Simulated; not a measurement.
System: TiNi, space group Pm-3m (No. 221).

Structure:
```yaml
crystal:
  lattice:
    - [2.98807, 0.00000, 0.00000]
    - [0.00000, 2.98807, 0.00000]
    - [0.00000, 0.00000, 2.98807]
  atoms:
    - { symbol: Ni, position: [0.00000, 0.00000, 0.00000] }
    - { symbol: Ti, position: [0.50000, 0.50000, 0.50000] }
```

Calculation: plane-wave DFT, collinear spins; energies at scaled volumes of the given cell, shape and fractions fixed, counted from the fit's minimum, third-order Birch-Murnaghan fit. Level: PBEsol, collinear spin.

k mesh 9×9×9; occupations Fermi–Dirac; smearing width 0.05 eV; potentials built-in PAW; wave cutoff 420 eV; density cutoff 1680 eV.

What does the calculation give for the energy and pressure against volume? The volume takes the values 12.54, 12.81, 13.07, 13.34, 13.61, 13.87, 14.14 Å³/atom.

A third-order Birch–Murnaghan fit gives V0 = 13.10 Å³/atom, B0 = 176 GPa and B′ = 4.2. The energy is 14.20 meV/atom at volume 12.54 Å³/atom and 39.60 meV/atom at 14.14 Å³/atom; the lowest computed point is at volume 13.07 Å³/atom (0.03 meV/atom). The pressure falls from 8.43 GPa at volume 12.54 Å³/atom to −11.41 GPa at 14.14 Å³/atom, and changes sign near 13.10 Å³/atom.

| volume (Å³/atom) | energy (meV/atom) | pressure (GPa) |
| --- | --- | --- |
| 12.54 | 14.20 | 8.43 |
| 12.81 | 3.76 | 4.19 |
| 13.07 | 0.03 | 0.37 |
| 13.34 | 2.33 | −3.06 |
| 13.61 | 10.04 | −6.15 |
| 13.87 | 22.63 | −8.92 |
| 14.14 | 39.60 | −11.41 |

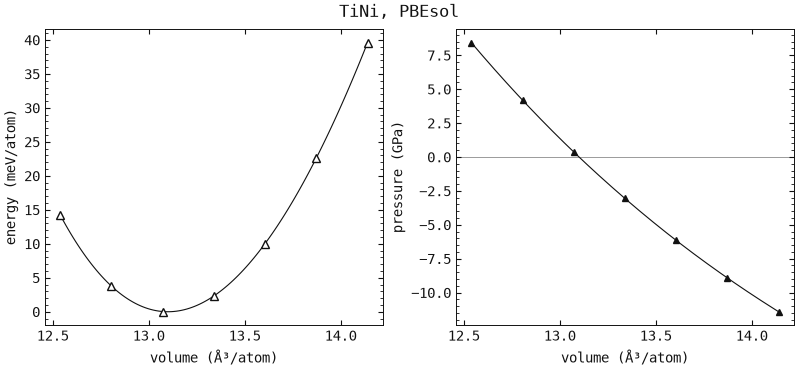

The PBEsol equation of state behind this (2 atoms in its input) took 15 s of wall time on 2 threads of Intel Xeon Platinum 8488C (Sapphire Rapids). The host was shared with other jobs. The program was a development build.
